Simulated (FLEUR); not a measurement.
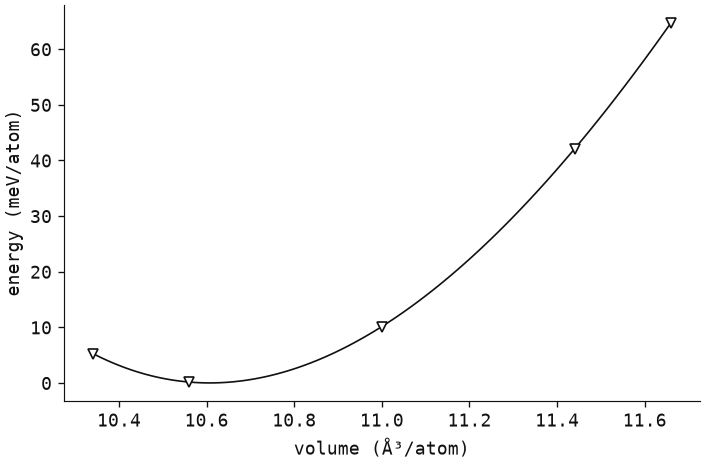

The plot gives the computed energy against volume for Ni₃Ge, space group Pm-3m (No. 221).

Cell as given: a = 3.530 Å, b = 3.530 Å, c = 3.530 Å, α = 90.00°, β = 90.00°, γ = 90.00°; 4 atoms.

Calculation (FLEUR MaX-R8.1 (later development tree)): all-electron LAPW DFT, collinear spins; energies at scaled volumes of the given cell, shape and fractions fixed, counted from the fit's minimum, third-order Birch-Murnaghan fit. Level: LDA, collinear spin.

- k mesh: 8×8×8
- occupations: Fermi–Dirac
- smearing width: 0.05 eV
- potentials: all electron
- program settings: basis FLAPW, kmax 4.62 1/bohr

This calculation gives: equilibrium volume 10.61 Å³/atom and bulk modulus 240 GPa.

Now the level changes from LDA to r2SCAN. Predict the effect.

The equilibrium volume rises from 10.61 to 11.02 Å³/atom (+3.9 %) and the bulk modulus falls from 240 to 213 GPa (−11 %).

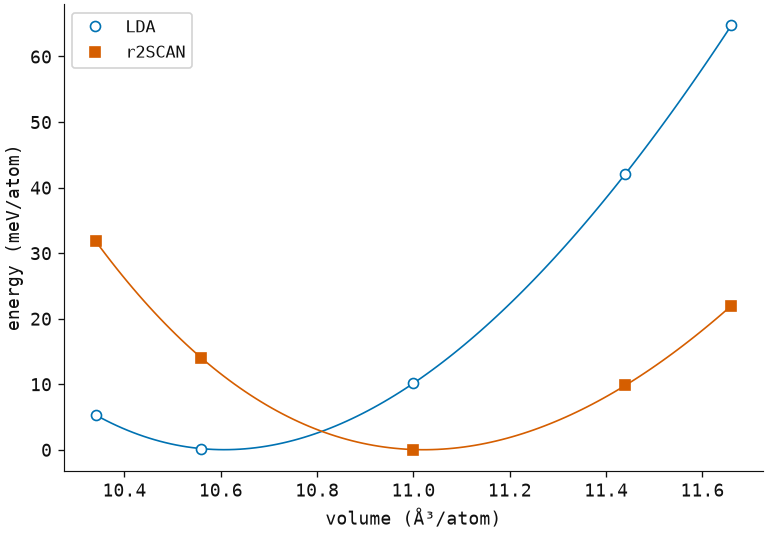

The two results together.

V0 and the bulk modulus come from third-order Birch–Murnaghan fits.
